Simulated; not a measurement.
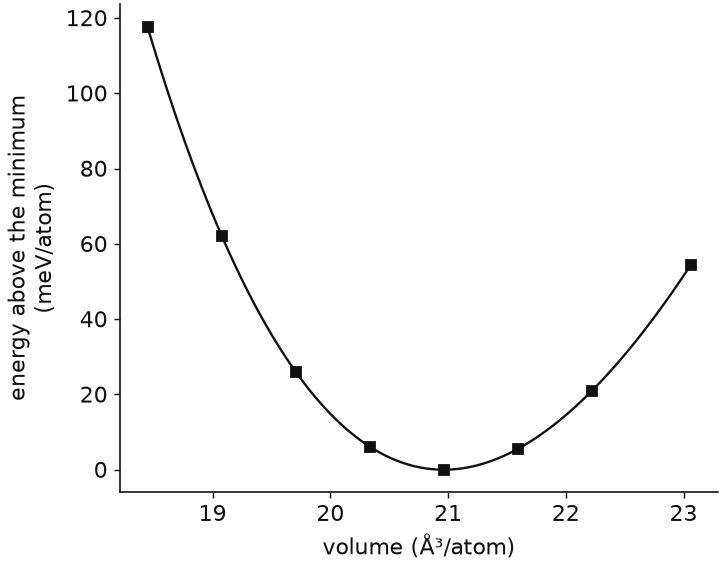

Plotted: energy above the minimum against volume for TiSb₂, space group I4/mcm (No. 140).

The given structure:
```
Ti Sb
1.0
    -3.31752    3.31752    2.85703
     3.31752   -3.31752    2.85703
     3.31752    3.31752   -2.85703
Ti Sb
2 4
Direct
  0.25000 0.25000 0.00000
  0.75000 0.75000 0.00000
  0.65300 0.15300 0.80601
  0.15300 0.34700 0.50000
  0.34700 0.84700 0.19399
  0.84700 0.65300 0.50000
```

Computed with an electronic-structure code: third-order Birch-Murnaghan fit to density functional energies at scaled volumes of the given relaxed cell, shape and atoms relaxed at each volume (as far as symmetry leaves them free); energies count from the fitted minimum; plane waves with PAW datasets, Γ-centred k mesh. Level: PBEsol, no spin polarisation.

```tsv
setting	value
wave cutoff	420 eV
k mesh	8×8×8
occupations	Gaussian
smearing width	0.1 eV
```

From this curve and the settings, what does the calculation give for the pressure at the same points?

The pressure falls from 16.87 GPa at volume 18.447 Å³/atom to −7.59 GPa at 23.059 Å³/atom, and changes sign near 20.96 Å³/atom.

| volume (Å³/atom) | pressure (GPa) |
| --- | --- |
| 18.447 | 16.87 |
| 19.076 | 11.54 |
| 19.705 | 7.04 |
| 20.334 | 3.22 |
| 20.963 | −0.01 |
| 21.592 | −2.74 |
| 22.221 | −5.05 |
| 23.059 | −7.59 |

Wall time of the runs with 6 atoms in the input, where recorded: PBEsol cell relaxation, 49 s on 4 threads; PBEsol fixed-volume relaxation (7 runs), 68 s to 1.8 min each on one thread. They ran on Arm Neoverse V1 or Arm Neoverse V2. This isn't a like-for-like benchmark. The hosts were shared with other jobs. The program was a development build.
